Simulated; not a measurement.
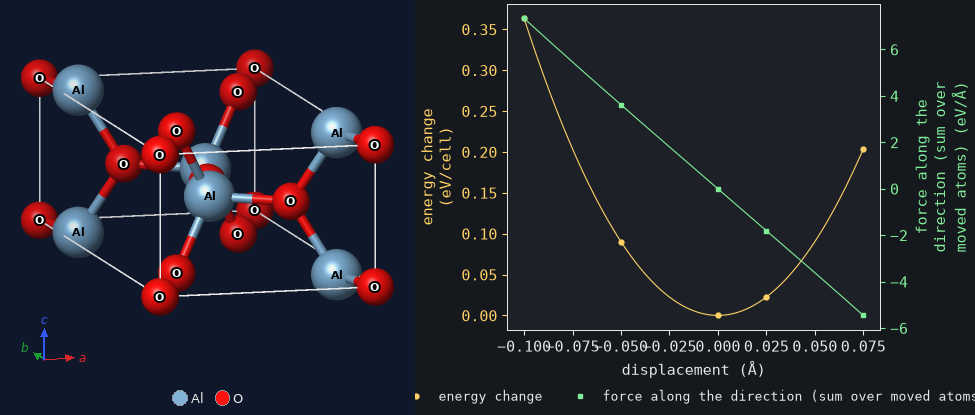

**Figure.** Energy change and force along the direction (sum over moved atoms) against displacement for Al₂O₃, space group Pnnm (No. 58). The cell is drawn beside the plot.

The energy rises on both sides of the starting structure, which is therefore the lowest of these points. The energy change is 0.3634 eV/cell at displacement −0.100 Å and 0.2035 eV/cell at 0.075 Å; the lowest computed point is at displacement 0.000 Å (0.0000 eV/cell). The force along the direction (sum over moved atoms) falls from 7.3 eV/Å at displacement −0.100 Å to −5.5 eV/Å at 0.075 Å, and changes sign near 0.000 Å.

Computed with an electronic-structure code: all atoms of one element of a crystal moved along a line, all else fixed, by plane-wave density functional theory with PAW datasets, free energies less that of the undisturbed cell; scalar-relativistic. Level: r2SCAN, no spin polarisation.

```json
{"setting": "wave cutoff", "value": "500 eV"}
{"setting": "k mesh", "value": "6×4×8"}
{"setting": "occupations", "value": "Gaussian"}
{"setting": "smearing width", "value": "0.05 eV"}
{"setting": "k shift", "value": "(0, 0, 0) (mesh steps)"}
{"setting": "start", "value": "relaxed"}
{"setting": "moved element", "value": "O"}
{"setting": "direction", "value": "(0.4704, -0.286, -0.8348) (Cartesian unit vector)"}
```

Starting cell:
```
CELL_PARAMETERS angstrom
4.62895 0.00000 0.00000
0.00000 9.60880 0.00000
0.00000 0.00000 2.99543
ATOMIC_POSITIONS crystal
Al 0.41496 0.33080 0.50000
Al 0.58504 0.66920 0.50000
Al 0.91496 0.16920 0.00000
Al 0.08504 0.83080 0.00000
O 0.73265 0.22260 0.50000
O 0.00000 0.00000 0.00000
O 0.76735 0.72260 0.00000
O 0.23265 0.27740 0.00000
O 0.26735 0.77740 0.50000
O 0.50000 0.50000 0.50000
```

Cost: 5 of the runs behind this (r2SCAN single point; inputs of 10 atoms) took 21 to 60 s of wall time each (median 47 s), on 2 threads of Arm Neoverse V2 or Intel Xeon Platinum 8259CL (Skylake/Cascade Lake). Launch command: `dft run input.yaml --threads 2 --pin off --max-ram 5120MiB --backend cpu --events-out ev --progress --plain --runs-dir out`. The hosts were shared, and the program was a development build.
